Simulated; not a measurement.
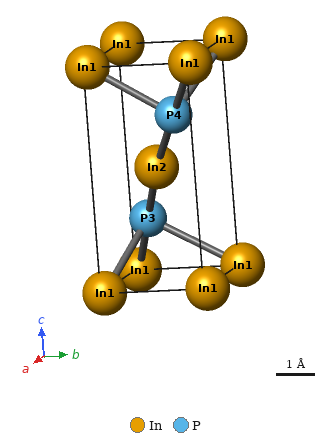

**Figure 1.** The structure as given in the input (ball-and-stick view of the cell of the calculation, set on other vectors, seen slightly off an axis; atoms are numbered from 1 in the order of the input). Near neighbours in the crystal (not all of them lie inside the picture): In has 6 P at 2.61 to 2.81 Å; P has 6 In at 2.61 to 2.81 Å.

# What a change does: single-point calculation on InP

System: InP (4 atoms in the cell).
Method of the first run: DFT LDA, scalar-relativistic, plane waves, PAW, no spin polarisation.

The structure derives from an entry of the Crystallography Open Database. Text and figures count atoms from 1; the logs count them from 0 in places.

**Input, the first run**
```yaml
crystal:
  lattice:
    - [0.0, -2.7087207082, -2.7087207082]
    - [-2.7087207082, 0.0, -2.7087207082]
    - [2.7087207082, 2.7087207082, -5.4174414165]
  atoms:
    - { symbol: In, position: [0.0103627894, 0.0265586014, -7.3066e-06] }
    - { symbol: In, position: [0.4896372106, 0.4734413986, 0.5000073066] }
    - { symbol: P, position: [0.75, 0.75, 0.75] }
    - { symbol: P, position: [0.25, 0.25, 0.25] }
basis:
  ecutwfc: 420
kpoints:
  mp_grid: { grid: [15, 15, 14] }
hamiltonian:
  xc: lda
  pseudopotentials: { kind: paw }
scf:
  occupations: { method: gaussian, width: 0.15 }
output:
  forces: true
  stress: true
  eigenvalues: true
```

Command:
```bash
dft run input.yaml --threads 2 --pin off --max-ram 4096MiB --backend cpu --events-out ev --progress --plain --runs-dir out
```

Hardware: 2 threads of Arm Neoverse N1, 98 GiB of memory available, shared host.

**Output, shortened to warnings, some set-up lines, iterations and results (the first run)**
```
Basis set: ecut = 420 eV, 1527 PW (Γ)
Symmetry: 2 space group operations
k-points: 1576 of 3150
Initial density: superposition of atomic densities (neutral atoms: chi_scale 0, normalization atom), corrected by the library's trained network
[...]
SCF iter   1: F=—  HF=-12366.357405 eV  |F-HF|=—  |Δ(HF+E_count)|=         —  Δρ=1.02e-2  dr2=7.63e-2  ethr=1.77e-3  ⟨swp⟩=7.0  Hψ=181409  notcnv=0
SCF iter   2: F=—  HF=-12366.338652 eV  |F-HF|=—  |Δ(HF+E_count)|=   1.88e-2  Δρ=5.20e-3  dr2=2.15e-2  ethr=2.12e-4  ⟨swp⟩=1.7  Hψ=49686  notcnv=0
SCF iter   3: F=—  HF=-12366.331736 eV  |F-HF|=—  |Δ(HF+E_count)|=   6.92e-3  Δρ=5.92e-4  dr2=2.42e-4  ethr=5.98e-5  ⟨swp⟩=2.2  Hψ=49698  notcnv=0
SCF iter   4: F=—  HF=-12366.331699 eV  |F-HF|=—  |Δ(HF+E_count)|=   3.68e-5  Δρ=1.28e-4  dr2=1.42e-5  ethr=6.73e-7  ⟨swp⟩=2.1  Hψ=46996  notcnv=0
SCF iter   5: F=—  HF=-12366.331698 eV  |F-HF|=—  |Δ(HF+E_count)|=   8.66e-7  Δρ=2.93e-5  dr2=6.18e-7  ethr=3.94e-8  ⟨swp⟩=2.0  Hψ=59571  notcnv=0
SCF iter   6: F=-12366.331698 eV  HF=-12366.331698 eV  |F-HF|=1.20e-8  |Δ(HF+E_count)|=   7.75e-8  Δρ=7.43e-6  dr2=4.66e-8  ethr=2.78e-10  ⟨swp⟩=8.4  Hψ=189705  notcnv=0
SCF 1 converged in 6 iterations: F = -12366.331698 eV  dr2 = 4.66e-8
SCF converged after 6 iterations
Free energy (F): -12366.331698 eV
Harris-Foulkes:  -12366.331698 eV  (|F-HF|=1.20e-8)
Internal energy: -12366.307234 eV  (E = F + TS)
E sigma→0 (E₀):  -12366.319466 eV
Entropy (-TS):   -0.024465 eV (-6.116 meV/atom)
Fermi energy:    9.899280 eV
--- Per-component energies (eV) ---
  E_band       = -6.203224
  E_kinetic    = 630.065369
  E_local      = -2318.216138  (includes V_loc(G=0)·N_el)
  E_nonlocal   = 812.045299
  E_hartree    = 909.892635
  E_xc         = -550.279441
  E_vxc        = -325.157506  (∫ρ·V_xc dr)
  E_paw        = -9111.987579  (= ΣΔE_a)
  E_vpaw       = -624.729996  (= ΣTr[D̂ρ^β])
  E_aug_tail   = 0.000057  (compensation charges beyond the density's cutoff)
  E_ewald      = -2738.631211
  E_core_change = 0.803776  (= ΣΔE_core)
  E_smearing   = -0.024465  (= −TS)
  E_closure    = -0.000000  (closes the sum)
  Σ components = -12366.331698   (vs F -12366.331698, Δ=0.00e0)
--- Forces (eV/Å), atoms counted from 1 ---
  atom   1  In     0.34159245     0.13115712     0.48293190
  atom   2  In    -0.34159245    -0.13115712    -0.48293190
  atom   3  P      0.00000000     0.00000000     0.00000000
  atom   4  P      0.00000000     0.00000000     0.00000000
  max |Σ_I F_I| component: 0.00e0 eV/Å
--- Stress (GPa, compression-positive) ---
        0.454814       0.037472      -0.230757
        0.037472      -0.045924      -0.135057
       -0.230757      -0.135057       1.021241
  P = ⅓ Tr σ = 0.4767 GPa (4.767 kbar)
```

The input of the second run differs as follows (lines with − go, lines with + come):
```diff
-basis:
-  ecutwfc: 420
+  dispersion: d3bj
```

What does this change do to the results?

The total energies belong to different models, so their difference says nothing on which is more stable or more accurate. The pressure goes from 0.48 to −2.87 GPa. The number of SCF iterations is the same.

**Output, shortened to warnings, some set-up lines, iterations and results (the second run)**
```
Warning: the engine holds no damping parameters fitted to this dispersion correction and functional, so the run takes those fitted to pbe (hamiltonian.dispersion, under Limitations)
Basis set: ecut = 420 eV, 1527 PW (Γ)
Symmetry: 2 space group operations
k-points: 1576 of 3150
Initial density: superposition of atomic densities (neutral atoms: chi_scale 0, normalization atom), corrected by the library's trained network
[...]
SCF iter   1: F=—  HF=-12367.965121 eV  |F-HF|=—  |Δ(HF+E_count)|=         —  Δρ=1.02e-2  dr2=7.63e-2  ethr=1.77e-3  ⟨swp⟩=7.0  Hψ=181409  notcnv=0
SCF iter   2: F=—  HF=-12367.946368 eV  |F-HF|=—  |Δ(HF+E_count)|=   1.88e-2  Δρ=5.20e-3  dr2=2.15e-2  ethr=2.12e-4  ⟨swp⟩=1.7  Hψ=49686  notcnv=0
SCF iter   3: F=—  HF=-12367.939452 eV  |F-HF|=—  |Δ(HF+E_count)|=   6.92e-3  Δρ=5.92e-4  dr2=2.42e-4  ethr=5.98e-5  ⟨swp⟩=2.2  Hψ=49698  notcnv=0
SCF iter   4: F=—  HF=-12367.939416 eV  |F-HF|=—  |Δ(HF+E_count)|=   3.68e-5  Δρ=1.28e-4  dr2=1.42e-5  ethr=6.73e-7  ⟨swp⟩=2.1  Hψ=46996  notcnv=0
SCF iter   5: F=—  HF=-12367.939415 eV  |F-HF|=—  |Δ(HF+E_count)|=   8.66e-7  Δρ=2.93e-5  dr2=6.18e-7  ethr=3.94e-8  ⟨swp⟩=2.0  Hψ=59571  notcnv=0
SCF iter   6: F=-12367.939415 eV  HF=-12367.939415 eV  |F-HF|=1.20e-8  |Δ(HF+E_count)|=   7.75e-8  Δρ=7.43e-6  dr2=4.66e-8  ethr=2.78e-10  ⟨swp⟩=8.4  Hψ=189705  notcnv=0
SCF 1 converged in 6 iterations: F = -12367.939415 eV  dr2 = 4.66e-8
SCF converged after 6 iterations
Free energy (F): -12367.939415 eV
Harris-Foulkes:  -12367.939415 eV  (|F-HF|=1.20e-8)
Internal energy: -12367.914950 eV  (E = F + TS)
E sigma→0 (E₀):  -12367.927183 eV
Entropy (-TS):   -0.024465 eV (-6.116 meV/atom)
Fermi energy:    9.899280 eV
--- Per-component energies (eV) ---
  E_band       = -6.203224
  E_kinetic    = 630.065369
  E_local      = -2318.216138  (includes V_loc(G=0)·N_el)
  E_nonlocal   = 812.045299
  E_hartree    = 909.892635
  E_xc         = -550.279441
  E_vxc        = -325.157506  (∫ρ·V_xc dr)
  E_paw        = -9111.987579  (= ΣΔE_a)
  E_vpaw       = -624.729996  (= ΣTr[D̂ρ^β])
  E_aug_tail   = 0.000057  (compensation charges beyond the density's cutoff)
  E_ewald      = -2738.631211
  E_disp       = -1.607717  (pairwise vdW)
  E_core_change = 0.803776  (= ΣΔE_core)
  E_smearing   = -0.024465  (= −TS)
  E_closure    = -0.000000  (closes the sum)
  Σ components = -12367.939415   (vs F -12367.939415, Δ=0.00e0)
--- Forces (eV/Å), atoms counted from 1 ---
  atom   1  In     0.34017831     0.13060007     0.48098687
  atom   2  In    -0.34017831    -0.13060007    -0.48098687
  atom   3  P      0.00000000     0.00000000     0.00000000
  atom   4  P      0.00000000     0.00000000     0.00000000
  max |Σ_I F_I| component: 0.00e0 eV/Å
--- Stress (GPa, compression-positive) ---
       -2.889814       0.037022      -0.230076
        0.037022      -3.390714      -0.134480
       -0.230076      -0.134480      -2.323205
  P = ⅓ Tr σ = -2.8679 GPa (-28.679 kbar)
```

**The two runs side by side**

```csv
quantity,the first run,the second run
outcome,converged,converged
free energy per atom (eV),−3091.5829,−3091.9849
"energy per atom, smearing taken to zero (eV)",−3091.5799,−3091.9818
gap on the mesh (eV),0.00,0.00
pressure (GPa),0.48,−2.87
largest force (eV/Å),0.606,0.603
SCF iterations,6,6
irreducible k-points,1576,1576
plane waves at Γ,1527,1527
wall time (shared host),2.3 min,2.3 min
```

For the second run: Warnings: the dispersion correction has no parameters fitted for this combination and takes those fitted for PBE.
